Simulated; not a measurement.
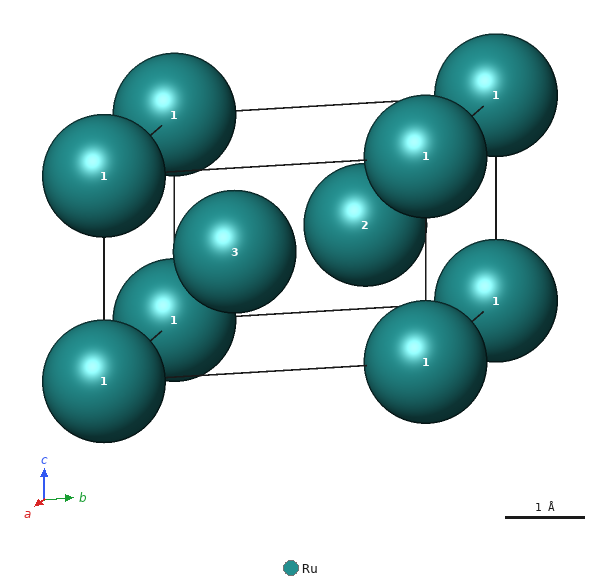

Fig. 1: The starting structure (spheres-only view of the cell of the calculation, seen slightly off an axis; atoms are numbered from 1 in the order of the input).

# Run report: Ru, geometry relaxation

The run: geometry relaxation of Ru (3 atoms in the cell). Method and program: DFT, PBE, plane waves, PAW, no spin polarisation.

The structure was made by swapping elements on the sites of another compound; it need not be a known phase. Figures and captions count atoms from 1; the log counts them from 0 in places.

The program's output:
```
Engine: dft, aarch64-unknown-linux-gnu
Pseudopotentials: kind: paw
Pseudopotential: Ru, paw, valence charge 16, recommended cutoff 420 eV (normal), Ru.paw
Functional definition: PBE
  parameter kappa = 0.804
  parameter beta = 0.06672455060314922
  exchange = pbe_x(kappa = kappa, mu = beta*pi^2/3)
  correlation = pbe_c(beta = beta)
Crystal: 3 atoms, lattice volume = 42.586 Å³
Basis set: ecut = 420 eV, 843 PW (Γ), exchange–correlation on 120×120×72 points (64 copies of the dense FFT grid, shifted against one another)
Bands: 29, of which v1, the nominal top of the filled ones, is band 24 counted from 1 (23 counted from 0)
Symmetry: 24 space group operations
Space group: P6/mmm (ITA 191), of the structure as read, at distance tolerance 3.5e-5 Å
k-points: 171 of 2304
Non-local potential: Ru, projectors of the file, l = 0: 3, l = 1: 2, l = 2: 2, l = 3: 1
PAW form: soft (Blöchl's): semilocal exchange-correlation on the pseudo side does not see the compensation charge
PAW one-centre angular grid: Ru, 590 points (default); XC on 64 Gauss nodes
Initial density: superposition of atomic densities (neutral atoms: chi_scale 0, normalization atom), corrected by the library's trained network
Initial wavefunctions: pseudopotential atomic-orbital guess
Functional: x = pbe(κ = 0.804, μ = 0.2195149727645171), c = pbe(β = 0.06672455060314922)
SCF iter   1: F=—  HF=-17635.272620 eV  |F-HF|=—  |Δ(HF+E_count)|=         —  Δρ=1.01e-2  dr2=2.36e-2  ethr=1.77e-3  ⟨swp⟩=5.4  Hψ=17778  notcnv=0
preconditioner: auto → none  [metal: Δε(μ)=0.008 eV  Ē_g=4.825 eV  σ=0.025 eV  W_gap=0.25  n_scr=8 (ndim 8)  ℏωp=27.9 eV  f_vac=0.000  D(μ)=5.06/eV (n_scr^D=68)  sad-step TF]
SCF iter   2: F=—  HF=-17635.274322 eV  |F-HF|=—  |Δ(HF+E_count)|=   1.70e-3  S|Δr|=    0.00e0  Δρ=5.58e-3  dr2=1.12e-2  ethr=4.91e-5  ⟨swp⟩=2.1  Hψ=10300  notcnv=0  defer=81
SCF iter   3: F=—  HF=-17635.274529 eV  |F-HF|=—  |Δ(HF+E_count)|=   2.08e-4  S|Δr|=    0.00e0  Δρ=5.17e-4  dr2=9.12e-5  ethr=2.34e-5  ⟨swp⟩=1.8  Hψ=5157  notcnv=0  defer=81
SCF iter   4: F=—  HF=-17635.274523 eV  |F-HF|=—  |Δ(HF+E_count)|=   6.66e-6  S|Δr|=    0.00e0  Δρ=1.52e-4  dr2=1.29e-5  ethr=1.90e-7  ⟨swp⟩=2.1  Hψ=8603  notcnv=0  defer=81
SCF iter   5: F=—  HF=-17635.274522 eV  |F-HF|=—  |Δ(HF+E_count)|=   7.14e-7  S|Δr|=    0.00e0  Δρ=2.92e-5  dr2=1.67e-7  ethr=2.69e-8  ⟨swp⟩=2.0  Hψ=6517  notcnv=0  defer=81
SCF iter   6: F=-17635.274522 eV  HF=-17635.274522 eV  |F-HF|=4.25e-9  |Δ(HF+E_count)|=   1.52e-8  S|Δr|=    0.00e0  Δρ=5.56e-6  dr2=7.87e-9  ethr=2.08e-10  ⟨swp⟩=5.9  Hψ=18526  notcnv=0
SCF 1 converged in 6 iterations: F = -17635.274522 eV  dr2 = 7.87e-9
  greatest PAW one-centre occupation: 0.998 electrons in one spin orbital (limit 2), on the Ru atom at site 2 (counted from 0), in its partial waves of l = 0
relax step   1: F+E_penalty+E_count = -17635.27452186 eV  Δ(F+E_penalty+E_count) = +0.000e0 eV  max|allowed force component| = 5.705e-17 eV/Å  Δτ_max = 0.0000 Å  P = -2.120 GPa  Ω = 42.586 Å³  (6 SCF iters, dr2 threshold 1.00e-7 eV, accepted)
Crystal: 3 atoms, lattice volume = 42.034 Å³
Basis set: ecut = 420 eV, 807 PW (Γ), exchange–correlation on 120×120×72 points (64 copies of the dense FFT grid, shifted against one another)
Initial density: handed on by an earlier stage of this run
Initial wavefunctions: those handed on with the density
iter 1 solved again at ethr=2.62e-6 eV; its pass at ethr=3.10e-3 eV (dr2=1.26e-3 eV) is discarded
SCF iter   1: F=—  HF=-17635.282752 eV  |F-HF|=—  |Δ(HF+E_count)|=         —  Δρ=1.96e-3  dr2=8.89e-4  ethr=2.62e-6  ⟨swp⟩=2.1  Hψ=27100  notcnv=0
preconditioner: auto → none  [metal: Δε(μ)=0.002 eV  Ē_g=4.919 eV  σ=0.025 eV  W_gap=0.05  n_scr=8 (ndim 8)  ℏωp=28.1 eV  f_vac=0.000  D(μ)=5.29/eV (n_scr^D=70)]
SCF iter   2: F=—  HF=-17635.282621 eV  |F-HF|=—  |Δ(HF+E_count)|=   1.31e-4  S|Δr|=    0.00e0  Δρ=8.44e-4  dr2=1.84e-4  ethr=1.85e-6  ⟨swp⟩=2.5  Hψ=7773  notcnv=0
SCF iter   3: F=—  HF=-17635.282634 eV  |F-HF|=—  |Δ(HF+E_count)|=   1.29e-5  S|Δr|=    0.00e0  Δρ=3.19e-4  dr2=1.70e-5  ethr=3.84e-7  ⟨swp⟩=1.0  Hψ=4960  notcnv=0
SCF iter   4: F=-17635.282638 eV  HF=-17635.282638 eV  |F-HF|=4.16e-8  |Δ(HF+E_count)|=   4.07e-6  S|Δr|=    0.00e0  Δρ=2.95e-5  dr2=6.81e-8  ethr=6.25e-10  ⟨swp⟩=3.1  Hψ=21937  notcnv=0
SCF 2 converged in 4 iterations: F = -17635.282638 eV  dr2 = 6.81e-8
relax step   2: F+E_penalty+E_count = -17635.28263818 eV  Δ(F+E_penalty+E_count) = -8.116e-3 eV  max|allowed force component| = 2.467e-17 eV/Å  Δτ_max = 0.0000 Å  P = +2.227 GPa  Ω = 42.034 Å³  energy of the carried Pulay correction = +2.927e-4 eV  (4 SCF iters, dr2 threshold 3.00e-7 eV, accepted)
Crystal: 3 atoms, lattice volume = 42.374 Å³
iter 1 solved again at ethr=4.14e-7 eV; its pass at ethr=3.10e-3 eV (dr2=1.99e-4 eV) is discarded
SCF iter   1: F=—  HF=-17635.286418 eV  |F-HF|=—  |Δ(HF+E_count)|=         —  Δρ=8.98e-4  dr2=1.94e-4  ethr=4.14e-7  ⟨swp⟩=2.0  Hψ=26340  notcnv=0
preconditioner: auto → none  [metal: Δε(μ)=0.004 eV  Ē_g=4.860 eV  σ=0.025 eV  W_gap=0.11  n_scr=8 (ndim 8)  ℏωp=27.9 eV  f_vac=0.000  D(μ)=4.43/eV (n_scr^D=56)]
SCF iter   2: F=—  HF=-17635.286378 eV  |F-HF|=—  |Δ(HF+E_count)|=   3.96e-5  S|Δr|=    0.00e0  Δρ=3.38e-4  dr2=1.49e-5  ethr=4.04e-7  ⟨swp⟩=2.0  Hψ=6966  notcnv=0
SCF iter   3: F=—  HF=-17635.286381 eV  |F-HF|=—  |Δ(HF+E_count)|=   2.66e-6  S|Δr|=    0.00e0  Δρ=1.24e-4  dr2=2.24e-6  ethr=3.11e-8  ⟨swp⟩=1.0  Hψ=5037  notcnv=0
SCF iter   4: F=-17635.286381 eV  HF=-17635.286381 eV  |F-HF|=2.96e-8  |Δ(HF+E_count)|=   7.16e-7  S|Δr|=    0.00e0  Δρ=1.37e-5  dr2=4.75e-8  ethr=6.25e-10  ⟨swp⟩=3.0  Hψ=20757  notcnv=0
SCF 3 converged in 4 iterations: F = -17635.286381 eV  dr2 = 4.75e-8
relax step   3: F+E_penalty+E_count = -17635.28638123 eV  Δ(F+E_penalty+E_count) = -3.743e-3 eV  max|allowed force component| = 7.401e-17 eV/Å  Δτ_max = 0.0000 Å  P = -0.363 GPa  Ω = 42.374 Å³  energy of the carried Pulay correction = +1.276e-4 eV  (4 SCF iters, dr2 threshold 3.00e-7 eV, accepted)
Crystal: 3 atoms, lattice volume = 42.313 Å³
iter 1 solved again at ethr=2.49e-8 eV; its pass at ethr=3.10e-3 eV (dr2=1.19e-5 eV) is discarded
SCF iter   1: F=—  HF=-17635.286482 eV  |F-HF|=—  |Δ(HF+E_count)|=         —  Δρ=1.47e-4  dr2=1.02e-5  ethr=2.49e-8  ⟨swp⟩=2.9  Hψ=22384  notcnv=0
preconditioner: auto → none  [metal: Δε(μ)=0.001 eV  Ē_g=4.870 eV  σ=0.025 eV  W_gap=0.02  n_scr=8 (ndim 8)  ℏωp=28.0 eV  f_vac=0.000  D(μ)=4.42/eV (n_scr^D=56)]
SCF iter   2: F=—  HF=-17635.286481 eV  |F-HF|=—  |Δ(HF+E_count)|=   1.55e-6  S|Δr|=    0.00e0  Δρ=5.54e-5  dr2=6.25e-7  ethr=2.12e-8  ⟨swp⟩=2.0  Hψ=6772  notcnv=0
SCF iter   3: F=-17635.286481 eV  HF=-17635.286481 eV  |F-HF|=2.49e-8  |Δ(HF+E_count)|=   7.28e-9  S|Δr|=    0.00e0  Δρ=1.85e-5  dr2=8.57e-8  ethr=6.25e-10  ⟨swp⟩=3.9  Hψ=14877  notcnv=0
SCF 4 converged in 3 iterations: F = -17635.286481 eV  dr2 = 8.57e-8
relax step   4: F+E_penalty+E_count = -17635.28648078 eV  Δ(F+E_penalty+E_count) = -9.955e-5 eV  max|allowed force component| = 5.860e-17 eV/Å  Δτ_max = 0.0000 Å  P = +0.035 GPa  Ω = 42.313 Å³  energy of the carried Pulay correction = +1.529e-4 eV  (3 SCF iters, dr2 threshold 3.00e-7 eV, accepted)
Initial wavefunctions: pseudopotential atomic-orbital guess (no wavefunctions were taken with the density)
iter 1 solved again at ethr=2.18e-8 eV; its pass at ethr=3.10e-3 eV (dr2=1.05e-5 eV) is discarded
SCF iter   1: F=—  HF=-17635.286310 eV  |F-HF|=—  |Δ(HF+E_count)|=         —  Δρ=4.88e-5  dr2=2.30e-7  ethr=2.18e-8  ⟨swp⟩=3.1  Hψ=32575  notcnv=0
preconditioner: auto → none  [metal: Δε(μ)=0.001 eV  Ē_g=4.870 eV  σ=0.025 eV  W_gap=0.03  n_scr=8 (ndim 8)  ℏωp=28.0 eV  f_vac=0.000  D(μ)=4.43/eV (n_scr^D=56)]
SCF iter   2: F=—  HF=-17635.286311 eV  |F-HF|=—  |Δ(HF+E_count)|=   5.33e-7  S|Δr|=    0.00e0  Δρ=2.07e-5  dr2=3.44e-8  ethr=4.79e-10  ⟨swp⟩=2.0  Hψ=7296  notcnv=0
SCF iter   3: F=—  HF=-17635.286311 eV  |F-HF|=—  |Δ(HF+E_count)|=   1.82e-8  S|Δr|=    0.00e0  Δρ=3.36e-6  dr2=1.41e-9  ethr=7.17e-11  ⟨swp⟩=2.2  Hψ=8814  notcnv=0
SCF iter   4: F=-17635.286311 eV  HF=-17635.286311 eV  |F-HF|=1.46e-11  |Δ(HF+E_count)|=  7.71e-10  S|Δr|=    0.00e0  Δρ=4.89e-7  dr2=3.29e-11  ethr=1.00e-12  ⟨swp⟩=4.3  Hψ=17886  notcnv=0
SCF 5 converged in 4 iterations: F = -17635.286311 eV  dr2 = 3.29e-11
relax step   5: F+E_penalty+E_count = -17635.28631083 eV  Δ(F+E_penalty+E_count) = +1.700e-4 eV  max|allowed force component| = 4.626e-17 eV/Å  Δτ_max = 0.0000 Å  P = +0.039 GPa  Ω = 42.313 Å³  stress off target by 9.54e-2 GPa  SCF on the basis re-selected at this cell (its energy is not comparable with the rows above)  (4 SCF iters)
```

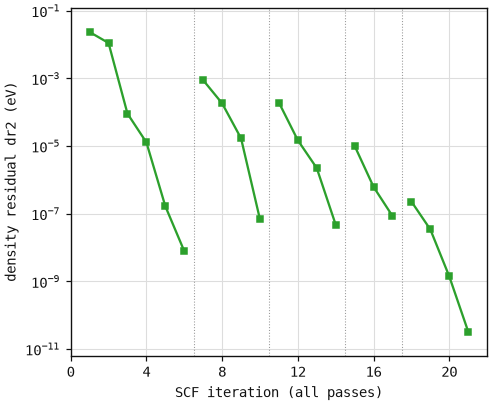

Fig. 2: Convergence of the self-consistent field: density residual dr2 against the SCF iteration. The dotted lines part the SCF passes of the relaxation: geometry steps, rejected trials and re-solves on a re-selected basis. The 5 passes take 3 to 6 iterations each, 21 in all.

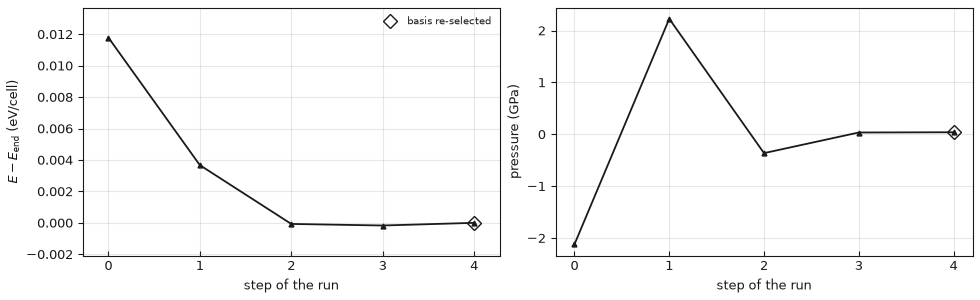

Fig. 3: Progress of the relaxation, step by step (the first geometry is step 0 here and step 1 in the log).

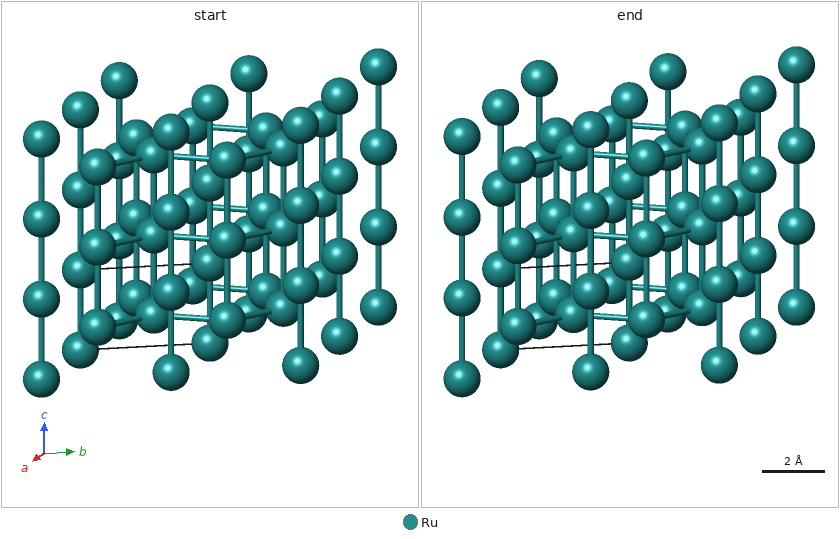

Fig. 4: Before (left) and after (right) the relaxation, at one scale (ball-and-stick view of the cell of the calculation, repeated 2 × 2 × 3, seen slightly off an axis). The atoms keep their places relative to the cell (all moves are under 0.005 Å). Cell: a = b 4.300 → 4.268 Å (−0.8 %), c 2.659 → 2.682 Å (+0.9 %). Volume −0.6 %. Among the contacts that change: Ru1–Ru1 2.659 → 2.682 Å, Ru2–Ru3 2.483 → 2.464 Å. The space group stays P6/mmm (No. 191). The energy falls by 12.0 meV per cell of the calculation in 3 geometry steps. All forces vanish by symmetry, so only the cell relaxes. Pressure: −2.12 GPa at the start and 0.04 GPa at the end. A last SCF at the same geometry on a re-selected plane-wave basis shifts the energy by +0.2 meV per cell of the calculation. (Atoms are counted from 1 in the order of the input.)

```
basis re-selected at this cell: Δ(F+E_penalty+E_count) = +1.700e-4 eV, ΔP = +0.005 GPa vs the last step (what re-selecting the basis moved, of the pressure what is left beyond the Pulay correction that the steps carried, after the strain that the cell walked since its last selection, with what the two solves' SCF thresholds leave and, on support functions, any second-order correction that the steps lacked; it is no measure of the basis error at this ecutwfc). This SCF's stress stands 9.54e-2 GPa from its target on what of the cell is left free (relax.cell.stress_tol is 1.00e-1 GPa) and its largest allowed force component is 4.63e-17 eV/Å (relax.f_tol is 1.00e-2 eV/Å): within both
SCF converged after 4 iterations
Stability not checked: this state was not tested for a lower state beside it, because cold or Methfessel-Paxton smearing, or corrected tetrahedra, fill the levels in a way that the test cannot read (fill_not_monotonic; see scf.lower_state_search)
Free energy (F): -17635.286311 eV
Harris-Foulkes:  -17635.286311 eV  (|F-HF|=1.46e-11)
Internal energy: -17635.286343 eV  (E = F + TS)
E sigma→0 (E₀):  -17635.286322 eV
Entropy (-TS):   0.000033 eV (0.011 meV/atom)
Fermi energy:    22.620109 eV
--- Per-component energies (eV) ---
  E_band       = -204.612058
  E_kinetic    = 1541.245205
  E_local      = -3919.906344  (includes V_loc(G=0)·N_el)
  E_nonlocal   = 1030.169424
  E_hartree    = 1262.884454
  E_xc         = -570.756346
  E_vxc        = -716.465926  (∫ρ·V_xc dr)
  E_paw        = -10382.493277  (= ΣΔE_a)
  E_vpaw       = -665.422637  (= ΣTr[D̂ρ^β])
  E_aug_tail   = -0.000478  (compensation charges beyond the density's cutoff)
  E_ewald      = -6596.428981
  E_smearing   = 0.000033  (= −TS)
  E_closure    = 0.000000  (closes the sum)
  Σ components = -17635.286311   (vs F -17635.286311, Δ=0.00e0)
--- Forces (eV/Å), atoms counted from 1 ---
  atom   1  Ru    -0.00000000     0.00000000     0.00000000
  atom   2  Ru     0.00000000     0.00000000     0.00000000
  atom   3  Ru    -0.00000000     0.00000000     0.00000000
  max |Σ_I F_I| component: 2.78e-17 eV/Å
--- Stress (GPa, compression-positive) ---
        0.011532      -0.000000       0.000000
       -0.000000       0.011532       0.000000
        0.000000       0.000000       0.095403
  P = ⅓ Tr σ = 0.0395 GPa (0.395 kbar)
--- Band table (eV; the first three rows and the last of 171) ---
  k-point 0: bands = ["-50.6157", "-50.3762", "-50.3528", "-20.9222", "-20.9222", "-20.5386", "-20.5386", "-20.2648", "-20.0184", "-19.9994", "-19.9704", "-19.9704", "14.7057", "16.7390", "19.2476", "19.2476", "19.2928", "19.2928", "19.3680", "19.8862", "20.5363", "20.5363", "21.2141", "21.2141", "21.3190", "21.3190", "24.2480", "24.2480", "31.8522"]
  k-point 1: bands = ["-50.6127", "-50.3748", "-50.3507", "-20.9196", "-20.9196", "-20.5324", "-20.5324", "-20.2849", "-20.0386", "-20.0233", "-19.9727", "-19.9727", "14.8130", "16.8480", "19.1074", "19.1074", "19.1908", "19.1908", "19.5220", "19.9939", "20.4322", "20.4322", "21.3379", "21.3379", "21.4275", "21.4275", "24.1937", "24.1937", "31.9380"]
  k-point 2: bands = ["-50.6039", "-50.3708", "-50.3446", "-20.9122", "-20.9122", "-20.5141", "-20.5141", "-20.3421", "-20.0960", "-20.0911", "-19.9796", "-19.9796", "15.1223", "17.1600", "18.7325", "18.7325", "18.9236", "18.9236", "19.9750", "20.3190", "20.3372", "20.3372", "21.3602", "21.3602", "21.8147", "21.8147", "24.0640", "24.0640", "32.1713"]
  k-point 170: bands = ["-50.4155", "-50.4155", "-50.3413", "-21.0780", "-20.7295", "-20.7295", "-20.4884", "-20.4662", "-20.4662", "-20.2555", "-20.2555", "-19.9663", "16.4016", "17.9202", "18.0902", "18.0902", "18.6180", "18.6180", "19.6803", "19.6803", "20.6214", "20.6214", "21.8093", "23.7119", "24.4020", "24.6054", "24.6054", "25.4001", "28.4184"]
--- Relaxed structure (4 steps of the walk, 4 accepted, 1 SCFs on fresh bases) ---
  F+E_penalty+E_count = -17635.28631083 eV   max|allowed force component| = 4.626e-17 eV/Å   (the final SCF, on the basis selected at the relaxed cell)
  cell:  # Å, volume = 42.3135 Å³
    - [4.267869933112506, 2.8651045817420154e-11, 0.0]
    - [-2.1339349665810654, 3.696083782108897, 0.0]
    - [0.0, 0.0, 2.6824126959440697]
  atoms:
    - { symbol: Ru, position: [3.9311318980361196e-35, 6.464558284655853e-36, 0.0] }
    - { symbol: Ru, position: [0.3333333333333334, 0.6666666666666666, 0.5] }
    - { symbol: Ru, position: [0.6666666666666667, 0.3333333333333333, 0.5] }
```

Trajectory as extended XYZ (Å, eV, eV/Å), 5 frames, from step=1 to step=5:
```
3
Lattice="4.3001 0.0000 0.0000 -2.1501 3.7240 0.0000 0.0000 0.0000 2.6594" Properties=species:S:1:pos:R:3:forces:R:3 step=1 energy=-17635.27452 pressure_GPa=-2.12
Ru    0.0000    0.0000    0.0000    0.0000   0.0000   0.0000
Ru    0.0000    2.4827    1.3297    0.0000   0.0000   0.0000
Ru    2.1501    1.2413    1.3297    0.0000   0.0000   0.0000
3
Lattice="4.2479 0.0000 0.0000 -2.1240 3.6788 0.0000 0.0000 0.0000 2.6898" Properties=species:S:1:pos:R:3:forces:R:3 step=2 energy=-17635.28264 pressure_GPa=2.23
Ru    0.0000    0.0000    0.0000    0.0000   0.0000   0.0000
Ru    0.0000    2.4525    1.3449    0.0000   0.0000   0.0000
Ru    2.1240    1.2263    1.3449    0.0000   0.0000   0.0000
3
Lattice="4.2686 0.0000 0.0000 -2.1343 3.6967 0.0000 0.0000 0.0000 2.6854" Properties=species:S:1:pos:R:3:forces:R:3 step=3 energy=-17635.28638 pressure_GPa=-0.36
Ru    0.0000    0.0000    0.0000    0.0000   0.0000   0.0000
Ru    0.0000    2.4645    1.3427    0.0000   0.0000   0.0000
Ru    2.1343    1.2322    1.3427    0.0000   0.0000   0.0000
3
Lattice="4.2679 0.0000 0.0000 -2.1339 3.6961 0.0000 0.0000 0.0000 2.6824" Properties=species:S:1:pos:R:3:forces:R:3 step=4 energy=-17635.28648 pressure_GPa=0.03
Ru    0.0000    0.0000    0.0000    0.0000   0.0000   0.0000
Ru    0.0000    2.4641    1.3412    0.0000   0.0000   0.0000
Ru    2.1339    1.2320    1.3412    0.0000   0.0000   0.0000
3
Lattice="4.2679 0.0000 0.0000 -2.1339 3.6961 0.0000 0.0000 0.0000 2.6824" Properties=species:S:1:pos:R:3:forces:R:3 step=5 energy=-17635.28631 pressure_GPa=0.04
Ru    0.0000    0.0000    0.0000    0.0000   0.0000   0.0000
Ru    0.0000    2.4641    1.3412    0.0000   0.0000   0.0000
Ru    2.1339    1.2320    1.3412    0.0000   0.0000   0.0000
```

This output came from the following input.

Input:
```yaml
crystal:
  lattice:
    - [4.3001243195, 0.0, 0.0]
    - [-2.1500621598, 3.7240169001, 0.0]
    - [0.0, 0.0, 2.659372843]
  atoms:
    - { symbol: Ru, position: [0.0, 0.0, 0.0] }
    - { symbol: Ru, position: [0.3333333333, 0.6666666667, 0.5] }
    - { symbol: Ru, position: [0.6666666667, 0.3333333333, 0.5] }
basis:
  ecutwfc: 420
  xc_grid: 4
kpoints:
  mp_grid: { grid: [12, 12, 16] }
hamiltonian:
  xc: pbe
scf:
  occupations: { method: cold, width: 0.025 }
output:
  forces: true
  eigenvalues: true
  stress: true
relax:
  adjacent_minimum: "off"
  f_tol: 0.01
  max_steps: 60
  cell: { stress_tol: 0.1 }
```

Run as:
```bash
dft run input.yaml --threads 1 --pin off --max-ram 2560MiB --backend cpu --events-out ev --progress --plain --runs-dir out
```

Summary:

| quantity | value |
| --- | --- |
| outcome | converged |
| space group (tolerance 0.01 Å) | P6/mmm (191) |
| electrons treated | 48 |
| free energy | −17635.2863 eV |
| Fermi energy | 22.620 eV |
| gap on the k-point mesh | none (metallic) |
| pressure | 0.04 GPa |
| final volume | 42.31 Å³ |
| largest force (length of the vector) at the end | under 0.001 eV/Å |
| final cell | a = 4.268 Å, b = 4.268 Å, c = 2.682 Å, α = 90.00°, β = 90.00°, γ = 120.00° |
| hardware | 1 thread of Arm Neoverse V2, 240 GiB of memory available, shared host |
| wall time | 48 s |
| peak memory | 0.54 GiB |

Remarks:

Settings noted for this run: basis.xc_grid set to 4; scf.occupations.method set to cold (from gaussian); scf.occupations.width set to 0.025 (from 0.1).
